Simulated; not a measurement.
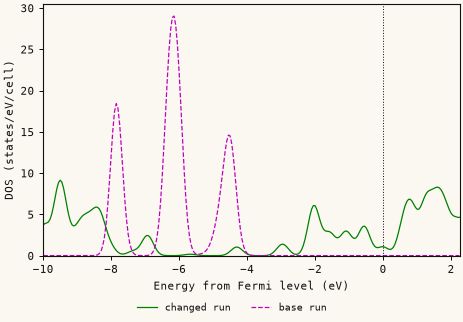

Densities of states of two runs on N, space group Pa-3 (No. 205), 8 atoms in the cell, each from its own Fermi level, built from the levels of each run's k mesh with Gaussians 0.4 eV wide, which blur the band edges.

Base run: DFT with r2SCAN, PAW plane waves, no spin polarisation, 3×3×3 k mesh, 500 eV cutoff.

The second run changes basis.ecutwfc from 500 eV to 20 eV and scf.max_iter from the default to 75.

What do the changes do to the electronic structure?

Answer. The base run has a gap of 8.62 eV on its mesh; the changed run has no gap on its mesh. The free energy rises by 136341 meV an atom. The changed input is faulty (a cutoff far too low), so its curve is no property of the material.

On the base run: The atoms aren't at rest in this cell (largest force 6.4 eV/Å), so the relaxed material can differ.

Time and hardware: of two timed runs behind this (inputs of 8 atoms), the shorter needed 0.26 s of wall time and the longer 4.3 s, on one thread (processor not recorded). The program was a development build.
